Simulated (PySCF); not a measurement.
# Ir: single-point calculation

The run: single-point calculation of Ir (Fm-3m, 1 atom in the cell). Method and program: Kohn-Sham DFT of a periodic cell in Gaussian orbitals, PBEsol, DZVP-MOLOPT-SR/GTH-PBE, no spin polarisation (PySCF 2.14.0).

The structure derives from an entry of the Crystallography Open Database. Its volume is 1.04 times that of the source entry. It belongs to a series of runs on one base structure; here: volume scaled by 1.04.

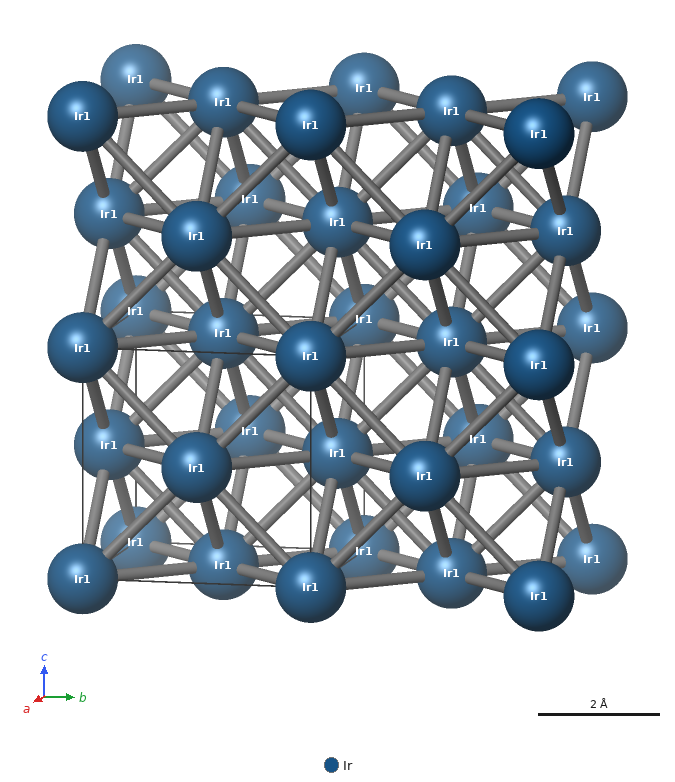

The structure as given in the input (ball-and-stick view of the cell 4 times as large as that of the calculation, set on its symmetry axes, repeated 1 × 2 × 2, seen slightly off an axis; atoms are numbered from 1 in the order of the input). An atom can appear more than once, as a periodic image. Near neighbours in the periodic cell (some may lie outside the picture): Ir has 12 Ir at 2.74 Å.

### Input
```python
import json
import numpy as np
from pyscf.pbc import gto, scf, dft, df

cell = gto.Cell()
cell.basis = 'DZVP-MOLOPT-SR-GTH-q17'
cell.pseudo = 'GTH-PBE-q17'
cell.fromfile('Ir.cif')
cell.ke_cutoff = 101  # hartree
cell.exp_to_discard = 0.02
cell.precision = 1e-08
cell.space_group_symmetry = True
cell.symmorphic = False
cell.max_memory = 5880  # MB
cell.verbose = 4
cell.build()

res = {}
kpts = cell.make_kpts([4, 4, 4], space_group_symmetry=True, time_reversal_symmetry=True)
cell.space_group_symmetry = False  # the mesh holds the operations; no search on the supercells of the integral code
mf = dft.KRKS(cell, kpts, xc='pbesol')
mf = mf.multigrid_numint()
mf = mf.smearing(sigma=0.00183747, method='fermi')  # hartree
mf.conv_tol = 1e-07
mf.max_cycle = 60

mf.kernel()
res.update(converged=bool(mf.converged), e_tot=mf.e_tot, nelec=cell.nelectron, nao=cell.nao, mesh=list(map(int, cell.mesh)), a=cell.lattice_vectors().tolist(), coords=cell.atom_coords().tolist(),
           mo_energy=[np.real(x).tolist() for x in mf.mo_energy], mo_occ=[np.real(x).tolist() for x in mf.mo_occ])
res.update(e_free=mf.e_free, e_zero=mf.e_zero)
res.update(kpts=kpts.kpts_scaled_ibz.tolist(), weights=kpts.weights_ibz.tolist())
res['parts'] = {k: float(np.real(v)) for k, v in mf.scf_summary.items() if np.isscalar(v)}
json.dump(res, open('results.json', 'w'))
if not mf.converged:
    raise SystemExit('SCF not converged')

print('levels (eV)')
for i, kp in enumerate(res['kpts'][:40]):
    print('k %7.4f %7.4f %7.4f  ' % tuple(kp), ' '.join('%.3f' % (x * 27.211386) for x in res['mo_energy'][i][:14]))

mf = mf.to_khf()  # unfold to the whole mesh
kpts = mf.kpts
# Mulliken populations
dm, s = np.asarray(mf.make_rdm1()), np.asarray(mf.get_ovlp())
sites = cell.aoslice_by_atom()[:, 2:]
tot = np.einsum('kij,kji->i', dm, s).real / len(kpts)
res['mulliken'] = [cell.atom_charge(i) - tot[a0:a1].sum() for i, (a0, a1) in enumerate(sites)]
print('Mulliken charges', np.round(res['mulliken'], 5))
res['done'] = True
json.dump(res, open('results.json', 'w'))
```

### File Ir.cif
```
data_Ir
_cell_length_a 2.74471721
_cell_length_b 2.74471721
_cell_length_c 2.74471721
_cell_angle_alpha 60.00000000
_cell_angle_beta 60.00000000
_cell_angle_gamma 60.00000000
_space_group_name_H-M_alt 'P1'
_space_group_name_Hall 'P 1'
_space_group_IT_number 1
loop_
_space_group_symop_operation_xyz
'x,y,z'
loop_
_atom_site_label
_atom_site_type_symbol
_atom_site_symmetry_multiplicity
_atom_site_Wyckoff_symbol
_atom_site_fract_x
_atom_site_fract_y
_atom_site_fract_z
_atom_site_occupancy
Ir1 Ir 1 a 0.0000000000 0.0000000000 0.0000000000 1
```

Command:
```bash
OMP_NUM_THREADS=4 python -u run.py > log
```

### The program's output
```
UserWarning: Electron number 17 and spin 0 are not consistent in cell

  warnings.warn('Electron number %d and spin %d are not consistent '
Discarded 0 diffused primitive functions, 0 contracted functions
time reversal: False
k-points in IBZ                         weights
  0:  0.000000,  0.000000,  0.000000    1/64
  1:  0.500000,  0.500000, -0.000000    3/64
  2:  0.500000,  0.500000,  0.500000    4/64
  3:  0.750000,  0.500000,  0.250000    6/64
  4:  0.750000,  0.750000, -0.000000    6/64
  5:  0.750000,  0.750000,  0.250000    24/64
  6:  0.750000,  0.750000,  0.500000    12/64
  7:  0.750000,  0.750000,  0.750000    8/64

******** <class 'pyscf.pbc.scf.smearing.SmearingKsymAdaptedKRKS'> ********
method = SmearingKsymAdaptedKRKS
initial guess = minao
damping factor = 0
level_shift factor = 0
DIIS = <class 'pyscf.scf.diis.CDIIS'>
diis_start_cycle = 1
diis_space = 8
diis_damp = 0
SCF conv_tol = 1e-07
SCF conv_tol_grad = None
SCF max_cycles = 60
direct_scf = True
direct_scf_tol = 1e-13

******** PBC SCF flags ********
N kpts (BZ) = 64
N kpts (IBZ) = 8
Exchange divergence treatment (exxdiv) = ewald
    madelung (= occupied orbital energy shift) = 0.1562625163900298
    Total energy shift due to Ewald probe charge = -1/2 * Nelec*madelung = -1.32823138932
DF object = <pyscf.pbc.df.fft.FFTDF object>
XC functionals = pbesol
small_rho_cutoff = 0
Uniform grid, mesh = [25 25 25]
Set gradient conv threshold to 0.000316228
nelec by numeric integration = 17.000002209319778
init E= -105.186300071141
    sigma = 0.00183747  Optimized mu = 1.00929545798  entropy = 0.0659396966595
nelec by numeric integration = 16.999999999999964
    Total E(T) = -105.255262488127  Free energy = -105.255383650341  E0 = -105.255323069234
cycle= 1 E= -105.255262488127  delta_E= -0.069  |g|= 1.45  |ddm|= 15.5
    sigma = 0.00183747  Optimized mu = 0.813599099397  entropy = 0.000831164750022
nelec by numeric integration = 17.000000000000004
    Total E(T) = -105.241116066524  Free energy = -105.241117593764  E0 = -105.241116830144
cycle= 2 E= -105.241116066524  delta_E= 0.0141  |g|=  1.5  |ddm|= 18.6
    sigma = 0.00183747  Optimized mu = 0.910701806365  entropy = 0.119391321013
nelec by numeric integration = 16.999999999999957
    Total E(T) = -105.39583259133  Free energy = -105.396051969301  E0 = -105.395942280315
cycle= 3 E= -105.39583259133  delta_E= -0.155  |g|= 0.0121  |ddm|= 8.17
    sigma = 0.00183747  Optimized mu = 0.90915447751  entropy = 0.11938416156
nelec by numeric integration = 16.999999999999964
    Total E(T) = -105.395838449291  Free energy = -105.396057814107  E0 = -105.395948131699
cycle= 4 E= -105.395838449291  delta_E= -5.86e-06  |g|= 0.00278  |ddm|= 0.072
    sigma = 0.00183747  Optimized mu = 0.908902376816  entropy = 0.119388304337
nelec by numeric integration = 16.999999999999968
    Total E(T) = -105.395839003665  Free energy = -105.396058376092  E0 = -105.395948689878
cycle= 5 E= -105.395839003665  delta_E= -5.54e-07  |g|= 8.71e-05  |ddm|= 0.0175
    sigma = 0.00183747  Optimized mu = 0.908893692581  entropy = 0.119388454445
nelec by numeric integration = 16.99999999999998
    Total E(T) = -105.395839003917  Free energy = -105.396058376621  E0 = -105.395948690269
cycle= 6 E= -105.395839003917  delta_E= -2.53e-10  |g|= 8.8e-07  |ddm|= 0.00058
    sigma = 0.00183747  Optimized mu = 0.908893866686  entropy = 0.119388451525
nelec by numeric integration = 16.999999999999975
    Total E(T) = -105.395839003923  Free energy = -105.396058376621  E0 = -105.395948690272
Extra cycle  E= -105.395839003923  delta_E= -5.51e-12  |g|= 7.29e-07  |ddm|= 1.04e-05
converged SCF energy = -105.395839003923
levels (eV)
k  0.0000  0.0000  0.0000   -67.590 -25.430 -25.430 -25.430 14.052 21.265 21.265 21.265 23.863 23.863 40.104 46.003 46.003 46.003
k  0.5000  0.5000 -0.0000   -67.516 -26.084 -25.688 -25.688 17.332 17.911 25.833 26.418 26.418 26.696 34.980 37.511 37.511 47.980
k  0.5000  0.5000  0.5000   -67.535 -26.122 -25.529 -25.529 17.105 21.170 21.170 24.200 25.867 25.867 31.883 40.932 44.973 44.973
k  0.7500  0.5000  0.2500   -67.516 -25.889 -25.889 -25.694 18.926 20.251 20.251 23.244 26.422 32.908 33.782 33.782 37.883 52.935
k  0.7500  0.7500 -0.0000   -67.553 -25.768 -25.560 -25.560 16.988 19.338 22.030 23.177 23.177 24.767 44.432 44.432 45.849 47.558
k  0.7500  0.7500  0.2500   -67.525 -26.006 -25.711 -25.609 18.292 19.586 21.368 23.098 26.022 28.684 32.939 40.182 42.209 46.561
k  0.7500  0.7500  0.5000   -67.535 -25.929 -25.726 -25.529 18.735 20.167 20.566 22.659 23.668 27.702 36.386 39.069 44.970 49.719
k  0.7500  0.7500  0.7500   -67.562 -25.782 -25.479 -25.479 16.227 20.707 21.690 21.690 24.018 24.018 39.275 43.299 51.365 51.365
Mulliken charges [-0.]
```

### Key numbers

- outcome: converged
- space group (tolerance 0.01 Å): Fm-3m (225)
- electrons treated: 17
- free energy: −2867.9729 eV
- total energy: −2867.9669 eV
- Fermi energy: 24.732 eV
- gap on the k-point mesh: none (metallic)
- hardware: 4 threads of AMD EPYC (Zen 5), 32 GiB of memory available, shared host
- wall time: 11 s (CPU time 41 s)
- peak memory: 0.53 GiB

### Remarks

Points of doubt noted for this run: coarse mesh. Spin–orbit coupling is left out, which matters for Ir. The k-point mesh is coarse for a cell of this size, so the results may not be converged.
